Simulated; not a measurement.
InGaAs₂ (space group P-4m2, No. 115). Coordinates: the input geometry of an electronic-structure calculation (not necessarily at equilibrium).

```yaml
crystal:
  lattice:
    - [4.22500, 0.00000, 0.00000]
    - [0.00000, 4.22500, 0.00000]
    - [0.00000, 0.00000, 5.96215]
  atoms:
    - { symbol: In, position: [0.00000, 0.00000, 0.50000] }
    - { symbol: Ga, position: [0.50000, 0.50000, 0.00000] }
    - { symbol: As, position: [0.50000, 0.00000, 0.76848] }
    - { symbol: As, position: [0.00000, 0.50000, 0.23152] }
```

Bonds are taken as As–Ga below 2.8 Å and As–In below 3 Å; no other contact counts. Atoms with one bond or none are removed and atoms with two bonds are replaced by edges, until no such atom is left.

Derive the underlying net.

The result is a uninodal 4-connected, three-periodic net: In, Ga and As are 4-connected nodes. It is the dia net, known from diamond, zinc blende and cristobalite. It is a single net, without interpenetration.

```csv
node,links,point symbol,coordination sequence
"In, Ga and As",4,6⁶,4 12 24 42 64
```

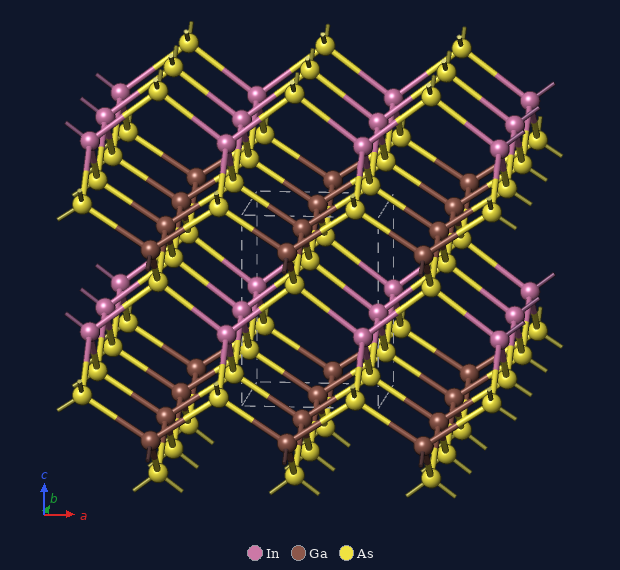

Nodes are coloured by element. Short stubs are edges that leave the cut-out.

Time and hardware: the PBE single point behind this (4 atoms in its input) took 20 s (wall time) on one thread (processor not recorded). Launch command: `dft run input.yaml --threads 1 --pin off --max-ram 1228MiB --backend cpu --events-out ev --progress --plain --runs-dir out`. The program was a development build.
